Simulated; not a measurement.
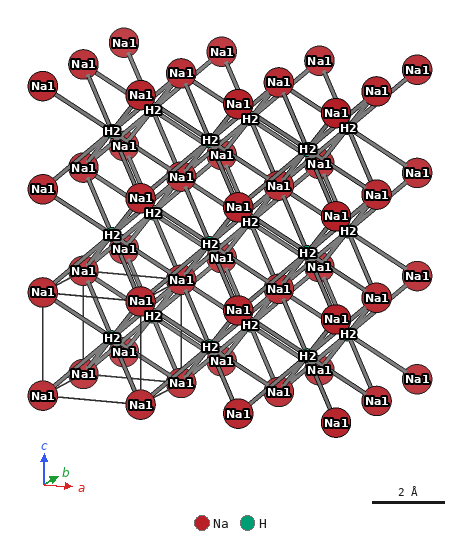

This is a symmetric starting cell of NaH. The picture is a ball-and-stick view of the cell of the calculation, repeated 3 × 2 × 3 with one cell outlined, seen slightly off an axis.

Method: DFT PBE, scalar-relativistic, plane waves, PAW. (plane-wave cutoff 420 eV; k-point mesh 10 × 10 × 10; occupations gaussian; smearing width 0.02 eV; no spin polarisation)

Now this is done to it. All lengths are scaled by −2.6 % (volume −7.6 %), the atoms keeping their fractional coordinates. No relaxation follows. The starting cell wasn't computed here and needn't be at equilibrium, so the pressure needn't be due to the change alone.

Question: What is the effect?

Answer: The pressure is 2.5 GPa (not all of it need come from the change, since the unchanged cell can be under pressure at this level too). All forces vanish by symmetry. Some distances before and after: H–Na 2.559 → 2.493 Å. The space group stays Pm-3m (No. 221).

The changed structure in the same view:

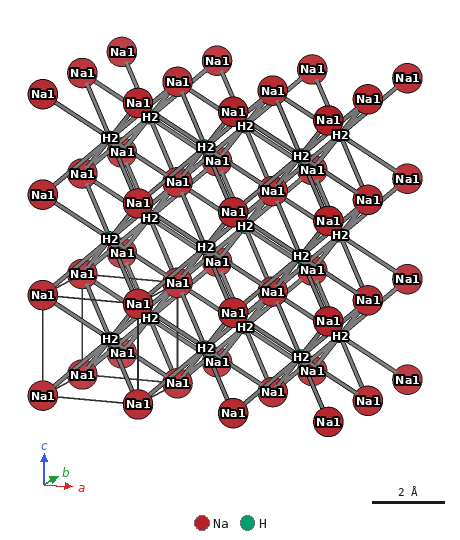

The PBE single point behind this (2 atoms in its input) needed 1.4 s of wall time on one thread (processor not recorded). Command: `dft run input.yaml --threads 1 --pin off --max-ram 1331MiB --backend cpu --events-out ev --progress --plain --runs-dir out`. The program was a development build.
